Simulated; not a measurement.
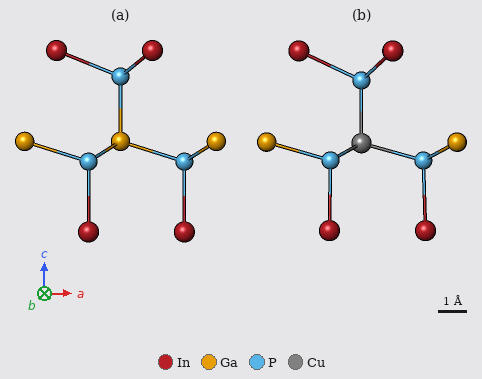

Left: perfect InGaP2. Right: the same region with one point defect, after relaxing the atoms in a supercell of 28 sites. Style: ball-and-stick. Shown: the atoms within 4.6 Å of one point, in a slice 4.2 Å thick across the line of sight, along the b axis.

All numbers below come from DFT PBE, scalar-relativistic, plane waves, PAW. Set-up: plane-wave cutoff 420 eV; k-point mesh 2 × 2 × 2; occupations gaussian; smearing width 0.01 eV; mesh shifted by (0.5, 0.5, 0.5); collinear spin. The cell is small and the k-mesh coarse, so the numbers are rough. The axes drawn are those of the host's conventional cell.

> What kind of defect was made?

A gallium atom is replaced by copper.

The charge state of the cell is 0.

> How does the lattice respond?

In the host the Ga atom has 4 P at 2.38 to 2.45 Å; the Cu atom ends with 4 P at 2.30 to 2.35 Å. Of the host's atoms, a phosphorus atom moves furthest from its site, by 0.14 Å. The Cu atom itself moves about 0.06 Å from where it was put, the exact value depending on how a shift of the host is counted.

Wall time of the runs with 28 atoms in the input, where recorded: PBE single point, 4.3 s; PBE relaxation, 79 s. They ran on 4 threads of AMD EPYC 9R45 (Zen 5). Each time covers all that its run computed. The machines were shared with other jobs. The program was a development build.
